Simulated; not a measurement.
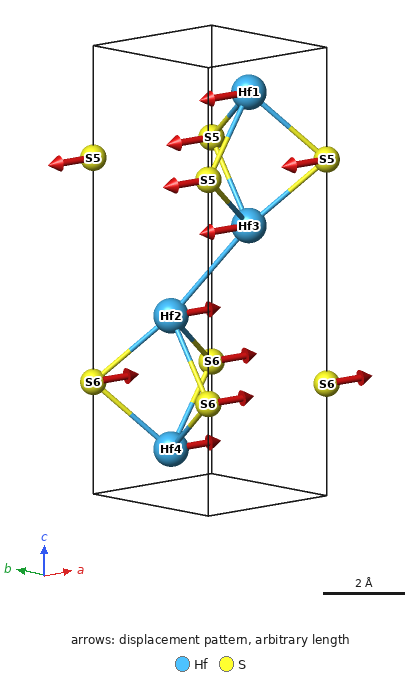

The lowest optical mode of crystalline Hf₂S, space group P6₃/mmc (No. 194), at the zone centre. Displacements are drawn as red arrows; their common scale and sign are arbitrary. A ball-and-stick model of the cell of the calculation, seen from a free direction.

All numbers below come from DFT PBEsol, scalar-relativistic, plane waves, PAW.

Input
```yaml
crystal:
  lattice:
    - [3.340163436, 0.0, 0.0]
    - [-1.670081718, 2.8926663884, 0.0]
    - [0.0, 0.0, 11.7091047352]
  atoms:
    - { symbol: Hf, position: [0.6666666667, 0.3333333333, 0.8987128122] }
    - { symbol: Hf, position: [0.3333333333, 0.6666666667, 0.3987128122] }
    - { symbol: Hf, position: [0.6666666667, 0.3333333333, 0.6012871878] }
    - { symbol: Hf, position: [0.3333333333, 0.6666666667, 0.1012871878] }
    - { symbol: S, position: [0.0, 0.0, 0.75] }
    - { symbol: S, position: [0.0, 0.0, 0.25] }
basis:
  ecutwfc: 420
kpoints:
  mp_grid: { grid: [12, 12, 4] }
hamiltonian:
  xc: pbesol
scf:
  occupations: { method: fermi_dirac, width: 0.15 }
output:
  eigenvalues: true
phonons:
  method: dfpt
  eigenvectors: true
```

Launched with:
```bash
dft run input.yaml --threads 2 --pin off --max-ram 7168MiB --backend cpu --events-out ev --progress --plain --runs-dir out
```

The frequencies depend somewhat on the k-mesh and the smearing.

**Is the structure stable against all modes at this point?**

Yes: this softest mode has a real frequency, and so have all others here. That speaks for this wave vector alone: the rest of the zone wasn't checked in this run. This is the E₂g mode (doubly degenerate; one member of the set is drawn) at 2.20 THz, the lowest optical level, Raman-active by symmetry. All motion is along a; atoms of one kind move against one another, with no net shift of any sublattice; the kinetic energy is shared as Hf 92 %, S 8 %.

A run of the PBEsol phonon calculation behind this needed 6.2 min of wall time on 2 threads of Intel Xeon Platinum 8259CL (Skylake/Cascade Lake), with a peak memory of 3.9 GiB. The host was shared with other jobs. The program was a development build.
